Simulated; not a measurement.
LaNi2As2

Input file:

```
crystal:
  lattice:
    - [4.26264604, 0.0, 0.0]
    - [0.0, 4.26264604, 0.0]
    - [0.0, 0.0, 9.45377701]
  atoms:
    - { symbol: As, position: [0.5, 0.0, 0.62793158] }
    - { symbol: As, position: [0.0, 0.5, 0.37206842] }
    - { symbol: As, position: [0.0, 0.0, 0.0] }
    - { symbol: As, position: [0.5, 0.5, 0.0] }
    - { symbol: La, position: [0.0, 0.5, 0.74734212] }
    - { symbol: La, position: [0.5, 0.0, 0.25265788] }
    - { symbol: Ni, position: [0.5, 0.0, 0.88544158] }
    - { symbol: Ni, position: [0.0, 0.5, 0.11455842] }
    - { symbol: Ni, position: [0.0, 0.0, 0.5] }
    - { symbol: Ni, position: [0.5, 0.5, 0.5] }
basis:
  ecutwfc: 420
kpoints:
  mp_grid: { grid: [8, 8, 4] }
hamiltonian:
  xc: pbe
scf:
  occupations: { method: gaussian, width: 0.05 }
output:
  forces: true
  stress: true
  eigenvalues: true
  write_density: true
  write_potential: true
  elf: true
  volumetric_format: npy
relax:
  adjacent_minimum: "off"
  f_tol: 0.005
  max_steps: 80
  cell: { stress_tol: 0.05 }
```

Command:

```sh
dft run input.yaml --threads 8 --pin off --max-ram 14336MiB --backend cpu --events-out ev --progress --plain --runs-dir out
```

Below, planes, directions and counts refer to the conventional cell (a = 4.27 Å, b = 4.27 Å, c = 9.51 Å, α = 90.00°, β = 90.00°, γ = 90.00°).

The fields are those of the run's last geometry, not of the input's.

Space group P4/nmm; a structure from a database of computed crystals, not necessarily the ambient phase; computed without spin polarisation.

Level of theory: DFT PBE, scalar-relativistic, plane waves, PAW.

The density is the valence pseudo-density of a PAW calculation; it isn't the true density close to the nuclei.

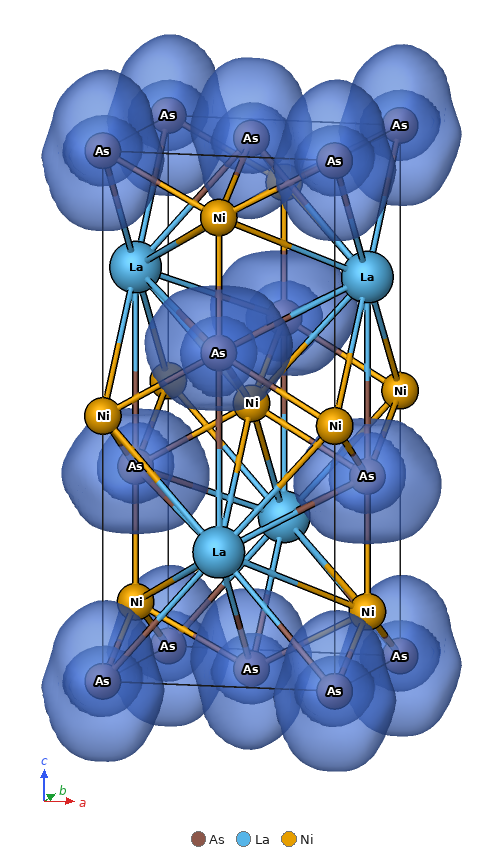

Figure 1. Isosurface of the electron localisation function at 0.55 (blue), seen slightly off an axis. Core shells and regions of very low density are left out. Sticks mark near contacts.

Question: Identify the bonds, lone pairs and shells in this picture.

Answer: At this value the surface marks out four regions wrapped around As (the valence shell of each), counted in one cell of 10 atoms. Regions shared between cells count once.


Ni–As (2.40 Å): the ELF is about 0.45 at the midpoint. La–Ni (3.17 Å): the ELF is about 0.15 at the midpoint; no shared electron pair shows on this line.

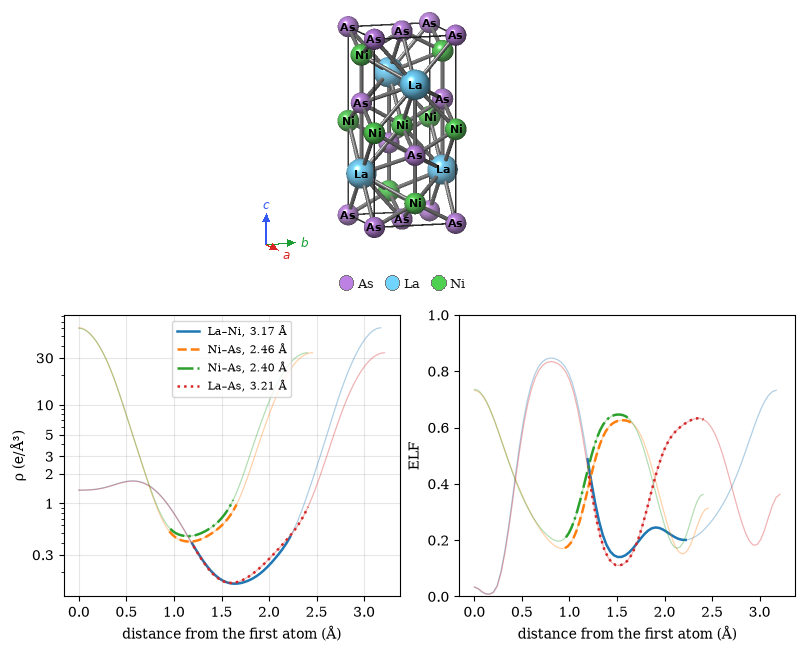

Figure 2. Valence pseudo-density and electron localisation function along straight lines between neighbouring atoms. Thin, pale parts lie inside the atomic spheres. The structure is drawn too.

Question: What can be read from the curves?

Answer: La–Ni (3.17 Å): ρ at the midpoint is about 0.15 e/Å³; the ELF is about 0.15 at the midpoint (no localised pair shows between them).
Ni–As (2.46 Å): ρ at the midpoint is about 0.42 e/Å³; the ELF is about 0.45 at the midpoint.
Ni–As (2.40 Å): ρ is about 0.47 e/Å³ halfway; the ELF is about 0.45 at the midpoint.
La–As (3.21 Å): ρ is about 0.16 e/Å³ halfway; the ELF is about 0.15 at the midpoint.

Question: Metal or insulator at this level of theory?

Answer: It has no gap at the Fermi level at this level of theory.

The PBE cell relaxation behind this (10 atoms in its input) needed 37 s on 8 threads of Arm Neoverse V2, with a peak memory of 1.3 GiB. The host was shared, and the program was a development build.
